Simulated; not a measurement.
```xyz
8
Lattice="1.9234 -3.3314 0.0000 1.9234 3.3314 0.0000 0.0000 0.0000 13.5902" Properties=species:S:1:pos:R:3 pbc="T T T"
Zn    0.0000    0.0000    8.2623
Zn    0.0000    0.0000    1.9672
Zn    1.9234   -1.1105   11.4095
Zn    1.9234    1.1105    5.1144
S     0.0000    0.0000   10.6197
S     0.0000    0.0000    4.3245
S     1.9234   -1.1105    1.1814
S     1.9234    1.1105    7.4765
```

Space group P3m1; not relaxed (largest force 0.8 eV/Å).

Method: DFT PBE, scalar-relativistic, plane waves, PAW.

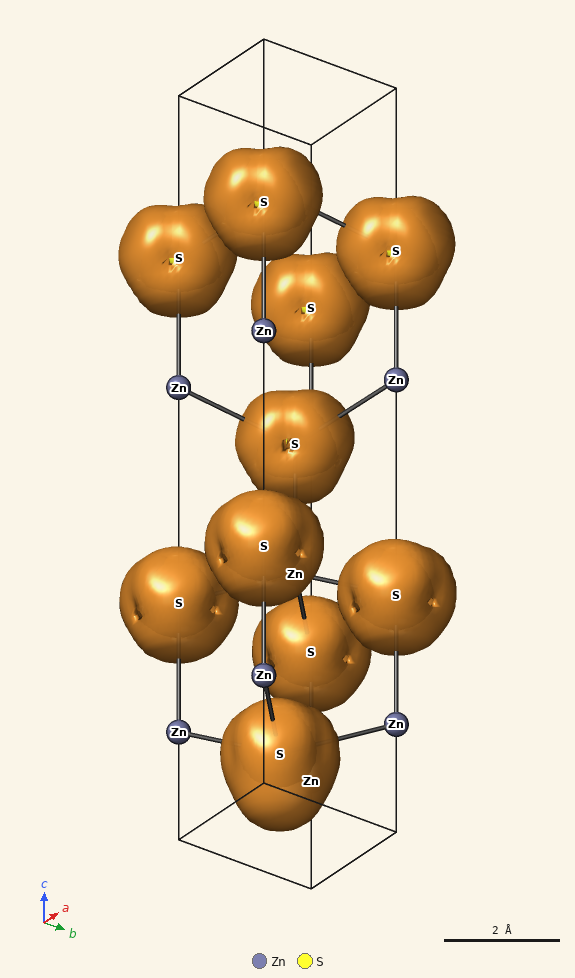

ZnS. Isosurface of the ELF at 0.8 (orange), seen at an oblique angle. Only the valence region is drawn (cores and ρ < 0.01 e/Å³ removed). Sticks mark near contacts.

**Where are the electrons localised?**

At this value the surface marks out four regions wrapped around S (the valence shell of each), counted in one cell of 8 atoms. Any copies at cell faces, edges or corners count once.

Values along the shortest contacts:
Zn–S (2.36 Å): the ELF peaks at about 0.90 in the valence shell of S, 0.8 Å from its nucleus, and is about 0.55 at the midpoint.

A run of the PBE single point behind this (8 atoms in its input) took 9.2 s (wall time) on 2 threads of Intel Xeon Platinum 8259CL (Skylake/Cascade Lake), with a peak memory of 0.52 GiB. The host was shared, and the program was a development build.
